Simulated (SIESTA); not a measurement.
# Energy of Cd2SeS along an even scaling of the cell

System: Cd2SeS (P3m1, 4 atoms in the cell).
Method: Kohn-Sham DFT of a periodic cell, PBE, PseudoDojo 0.4 standard, converted to PSML, no spin polarisation (SIESTA 5.4.2).

The 7 runs differ only in the geometry, by an even scaling of the cell at fixed fractional positions. The structure derives from a Materials Project entry.

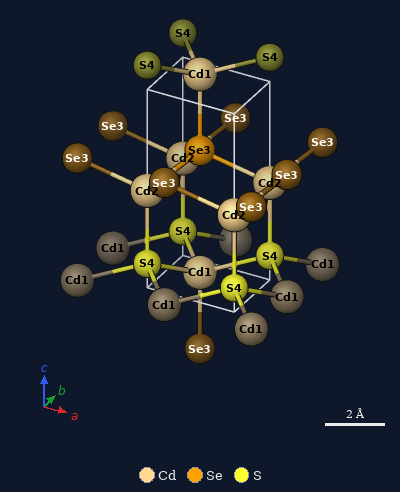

Figure 1. The structure of run 4 (ball-and-stick view of the cell of the calculation, seen slightly off an axis; neighbours outside the cell are drawn fainter; atoms are numbered from 1 in the order of the input). An atom can appear more than once, as a periodic image.

### Input of run 4
```
SystemName                      Cd2SeS
SystemLabel                     Cd2SeS
NumberOfSpecies                 3
NumberOfAtoms                   4
%block ChemicalSpeciesLabel
  1  48 Cd
  2  34 Se
  3  16 S
%endblock ChemicalSpeciesLabel

LatticeConstant                 1.0 Ang
%block LatticeVectors
     4.2976524075     0.0000000000     0.0000000000
    -2.1488262038     3.7218761616     0.0000000000
     0.0000000000     0.0000000000     7.0078730001
%endblock LatticeVectors
AtomicCoordinatesFormat         Fractional
%block AtomicCoordinatesAndAtomicSpecies
     0.3333333333     0.6666666667     0.0096440000  1  Cd
     0.0000000000     0.0000000000     0.4902270000  1  Cd
     0.3333333333     0.6666666667     0.6257460000  2  Se
     0.0000000000     0.0000000000     0.1223820000  3  S
%endblock AtomicCoordinatesAndAtomicSpecies

%block kgrid.MonkhorstPack
    7   0   0  0.0
    0   7   0  0.0
    0   0   4  0.0
%endblock kgrid.MonkhorstPack
XC.Functional                   GGA
XC.Authors                      PBE
PAO.BasisSize                   DZP
PAO.EnergyShift                 0.003 Ry
Mesh.Cutoff                     800 Ry
OccupationFunction              FD
ElectronicTemperature           0.05 eV
MaxSCFIterations                120
SCF.MustConverge                false
SCF.Mixer.Method                Pulay
SCF.Mixer.Weight                0.25
SCF.Mixer.History               8
SCF.DM.Tolerance                5.0e-05
SCF.H.Tolerance                 1.0e-03 eV
WriteForces                     true
Charge.Mulliken                 end
Charge.Hirshfeld                end
Charge.Voronoi                  end
SaveRho                         true
SaveElectrostaticPotential      true
%block PAO.Basis
  Cd 5
  n=4 0 2
    2.625 0.000
  n=5 0 2
    7.565 0.000
  n=4 1 2
    2.973 0.000
  n=5 1 1
    7.565
  n=4 2 2
    4.575 0.000
  Se 4
  n=4 0 2
    5.139 0.000
  n=4 1 2
    6.735 0.000
  n=3 2 2
    2.657 0.000
  n=4 2 1
    6.735
%endblock PAO.Basis
```

Command:
```bash
siesta Cd2SeS.fdf > Cd2SeS.out 2>&1
```

Lattice vectors (Å) and fractional positions of run 4:
```
   4.297652    0.000000    0.000000
  -2.148826    3.721876    0.000000
   0.000000    0.000000    7.007873
Cd  0.333333  0.666667  0.009644
Cd  0.000000  0.000000  0.490227
Se  0.333333  0.666667  0.625746
S   0.000000  0.000000  0.122382
```

Run 6 has the same physical settings and fractional positions; its lattice vectors (Å) are:
```
   4.354207    0.000000    0.000000
  -2.177103    3.770854    0.000000
   0.000000    0.000000    7.100092
```

### Results, with one run withheld

| run | volume per atom (Å³) | free energy per atom, from the lowest run given (meV) | pressure (GPa) | gap on the mesh (eV) |
| --- | --- | --- | --- | --- |
| 1 | 26.342 | 15.44 | 3.35 | 1.05 |
| 2 | 26.902 | 6.07 | 2.02 | 0.99 |
| 3 | 27.463 | 1.10 | 0.85 | 0.93 |
| 4 | 28.023 | 0.00 | −0.20 | 0.88 |
| 5 | 28.584 | 2.43 | −1.13 | 0.83 |
| 6 | 29.144 | ? | ? | ? |
| 7 | 29.705 | 16.28 | −2.72 | 0.72 |

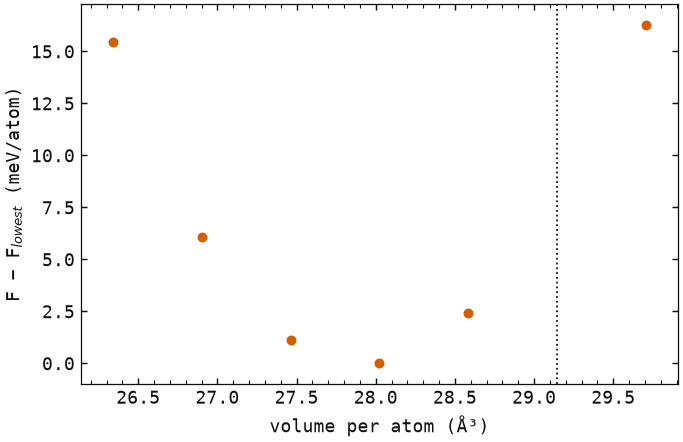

Figure 2. Free energy per atom of the runs given; the dotted line marks run 6.

What should run 6 give?

A cubic polynomial in V^(−2/3) (the Birch–Murnaghan form), fitted to the 6 runs given, misses them by at most 0.01 meV per atom. With x = V^(−2/3) − 0.10897 Å⁻², it reads F = −0.00061077 + 470.15 x + 8.4497e+05 x² + 2.4597e+06 x³ (meV per atom). At run 6 it gives 7.95 meV per atom, and the run itself gives 8.06. The slope of the fit gives a pressure −dF/dV of −1.99 GPa there, and the run prints −1.96 GPa. The fit has its minimum at 27.907 Å³ per atom, where V d²F/dV² gives 50.8 GPa. Cell shape and fractional positions are held, so this is the stiffness under even scaling; the relaxed bulk modulus wasn't computed. The gap on the mesh goes, without turning, from 1.05 eV in run 1 to 0.72 eV in run 7; run 6 has 0.77 eV. These are gaps of this functional on this mesh, which can miss the band edges; they aren't the measured gap.

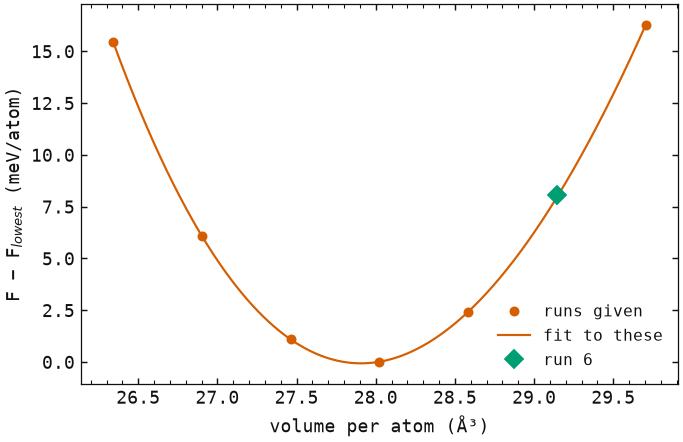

Figure 3. The fit and the withheld run.

### Some lines of the output (run 6)
```
[...]
outcell: Cell volume (Ang**3)        :    116.5770
stepf: Fermi-Dirac step function
siesta: Etot    =    -13138.805827
siesta: FreeEng =    -13138.805827
        iscf     Eharris(eV)        E_KS(eV)     FreeEng(eV)     dDmax    Ef(eV) dHmax(eV)
siesta: E_KS(eV) =           -13142.2518
siesta: E_KS - E_eggbox =    -13142.2518
siesta: Etot    =    -13142.251776
siesta: FreeEng =    -13142.251784
siesta:         Fermi =      -4.535409
siesta: Cell volume =        116.576971 Ang**3
    Orbital volume contribution        =           3.087773 eV
```

Notes: Points of doubt noted for this run: mulliken charges of long orbitals. With a small basis of atomic orbitals these values can differ much from converged plane-wave results.

Cost: 7 timed runs behind this (PBE single point; inputs of 4 atoms) needed 41 to 52 s of wall time each (median 46 s), on one thread of Intel Xeon 6975P-C (Granite Rapids). The hosts were shared, so the times are rough.
